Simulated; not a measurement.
Given this structure:

```yaml
crystal:
  lattice:
    - [3.18518, 0.00000, 0.00000]
    - [-1.59259, 2.75844, 0.00000]
    - [0.00000, 0.00000, 22.31500]
  atoms:
    - { symbol: Mo, position: [0.00000, 0.00000, 0.00022] }
    - { symbol: S, position: [0.33333, 0.66667, 0.26353] }
    - { symbol: S, position: [0.66667, 0.33333, 0.07024] }
    - { symbol: Mo, position: [0.66667, 0.33333, 0.33356] }
    - { symbol: S, position: [0.00000, 0.00000, 0.59687] }
    - { symbol: S, position: [0.33333, 0.66667, 0.40358] }
    - { symbol: Mo, position: [0.33333, 0.66667, 0.66689] }
    - { symbol: S, position: [0.66667, 0.33333, 0.93020] }
    - { symbol: S, position: [0.00000, 0.00000, 0.73691] }
```

Interpret the file: composition, symmetry and coordination.

Answer. The material is MoS2. The structure has R3m (No. 160) symmetry and a rhombohedral (trigonal R) lattice. Atoms per cell: 9 (3 Mo, 6 S). Mo is linked to six S in a trigonal prismatic arrangement at 2.41 Å. S is linked to three Mo in a trigonal pyramidal arrangement at 2.41 Å. Some metal-metal contacts may not be counted. The contacts within bonding distance build MoS2 layers parallel to (001).

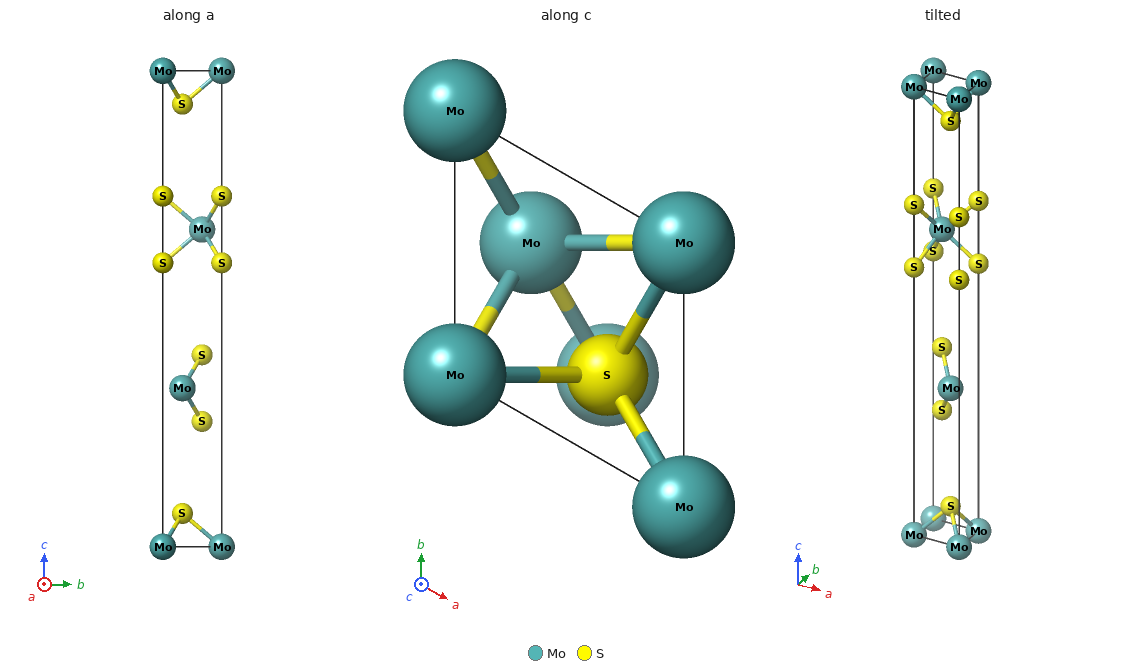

We look at a ball-and-stick model of the crystal along the a axis, along the c axis and slightly off an axis. The parallelepiped is the conventional unit cell. Colours: molybdenum teal, sulfur yellow.

Source of the structure: a structure listed in the Materials Project. Earlier steps of the study, as a rule a relaxation of our own, may have changed the cell and positions, so they can lie some per cent off the listed ones. A calculation with the program used it as input.

Cost: a run of the PBE single point behind this (39 atoms in its input) needed 65 s of wall time on 4 threads of AMD EPYC (Zen 3), with a peak memory of 2 GiB. Launch command: `dft run input.yaml --threads 4 --pin off --max-ram 10240MiB --backend cpu --events-out ev --progress --plain --runs-dir out`. The host was shared, and the program was a development build.
